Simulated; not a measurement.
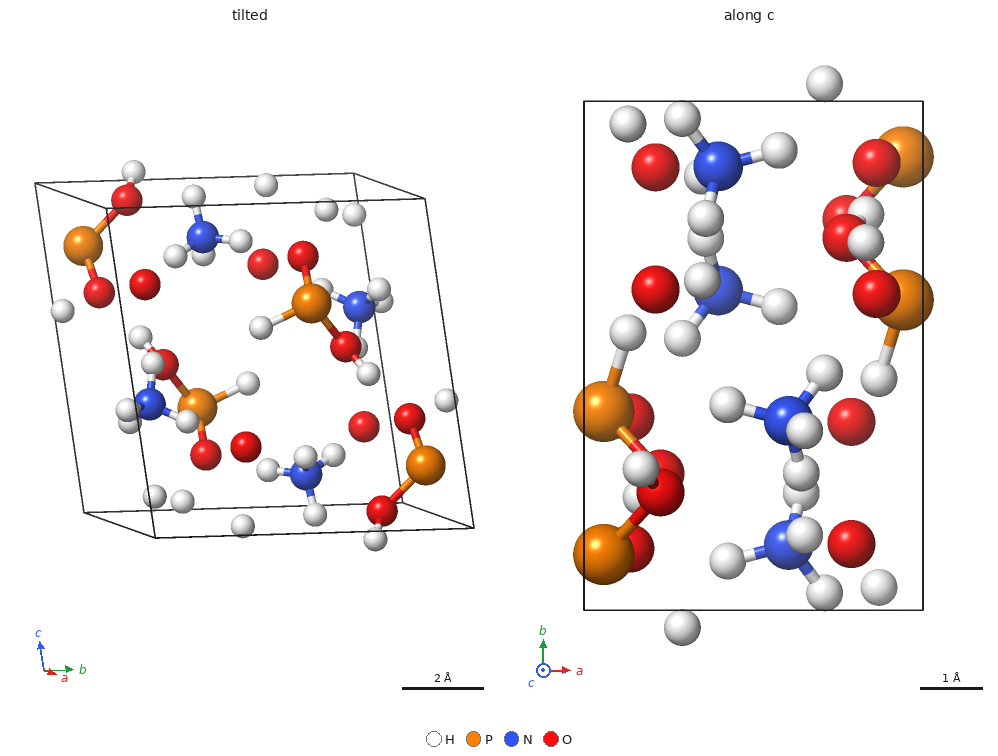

Crystal structure, ball-and-stick style, seen slightly off an axis and along the c axis. One conventional unit cell is framed, with atoms on its boundary repeated.

Lattice parameters: a = 6.31 Å, b = 8.29 Å, c = 8.95 Å, α = 90.00°, β = 119.00°, γ = 90.00°.

The composition is PH₆NO₃.

### What is the coordination of N?

Each N has four H in a tetrahedral arrangement at about 1.0 Å.

### Describe the bonded network.

The bonds build separate PH2O3 and H4N groups.

Origin of the cell: a structure listed in the Materials Project. Earlier steps of the study may have refined or changed the cell and positions. An electronic-structure calculation with the program was run on it.

Cost: the run behind this (44 atoms in its input) took 62 s of wall time on one thread of Arm Neoverse V2. The host was shared with other jobs. The program was a development build.
